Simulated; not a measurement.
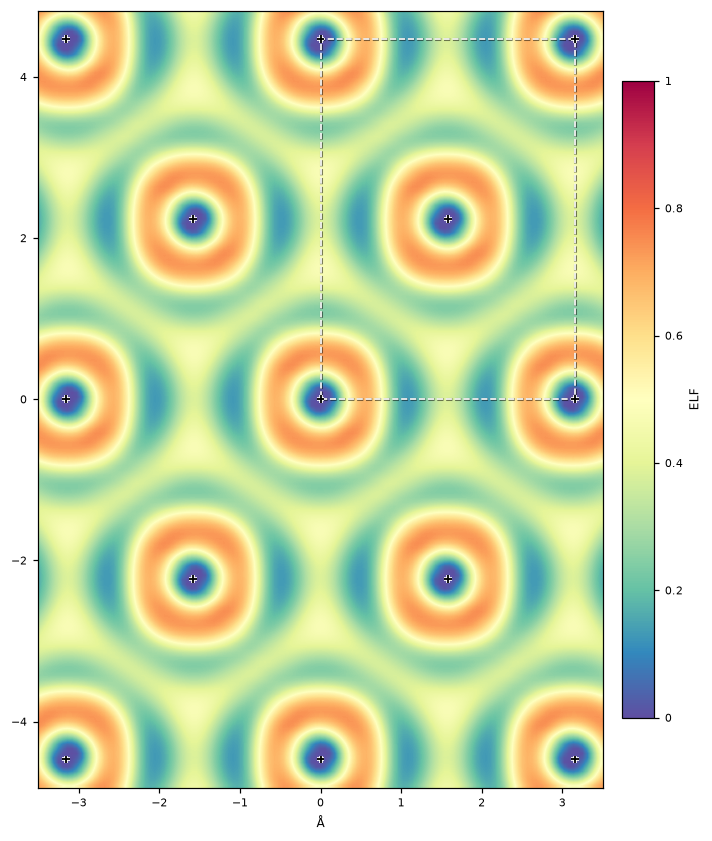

The electron localisation function on a plane through atoms (crosses mark nuclei in the plane).

The calculation used DFT PBE+D3(BJ), scalar-relativistic, plane waves, PAW.

Candidates:
A. InSe, a = 11.89 Å, b = 4.14 Å, c = 4.50 Å, α = 90.00°, β = 110.79°, γ = 90.00°. Space group C2/m.
B. W, a = 3.16 Å, b = 3.16 Å, c = 3.16 Å, α = 90.00°, β = 90.00°, γ = 90.00°. Space group Im-3m.
C. WN2, a = 3.01 Å, b = 3.01 Å, c = 14.23 Å, α = 90.00°, β = 90.00°, γ = 120.00°. Space group R-3m.

**Which system is this?**

Candidate B: W on the (011̄) plane of the conventional cell, which holds W. W–W (2.74 Å): the ELF is about 0.35 at the midpoint.

Time and hardware: 3 timed runs behind this (PBE+D3(BJ) cell relaxation) took 1.4 s to 5.2 min of wall time each, on 1 to 4 threads of Intel Xeon 6975P-C (Granite Rapids) or Intel Xeon at 2.5 GHz (Skylake/Cascade Lake). Shared hosts; development build.
